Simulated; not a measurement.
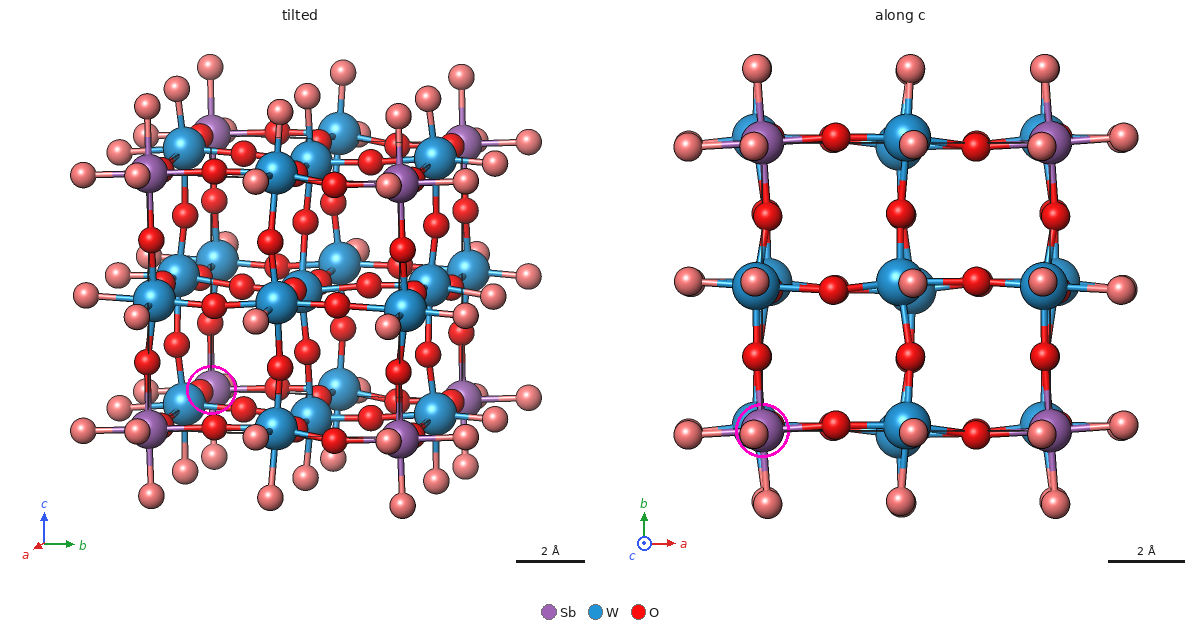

Ball-and-stick drawing of the structure, looking slightly off an axis and along the c axis. Lines trace the edges of the simulation cell. The bonded neighbours beyond the faces are included, in fainter colours.

Contacts drawn as bonds: O–Sb up to 2.49 Å, O–W up to 2.30 Å (cut-off distances).

The composition is SbW7O24.

What is W bonded to?

Six O in a distorted octahedral arrangement at about 1.8 to 2.1 Å.

What kind of network do the bonds form?

The bonds build a three-dimensional framework.

Its origin is a structure listed in the Materials Project, repeated into a supercell with a point defect put in. The atoms were relaxed in a fixed cell with DFT PBE+U, scalar-relativistic, plane waves, PAW.

The PBE+U relaxation behind this (32 atoms in its input) needed 9.9 min on 4 threads of Intel Xeon Platinum 8488C (Sapphire Rapids), with a peak memory of 2 GiB. The host was shared with other jobs. The program was a development build.
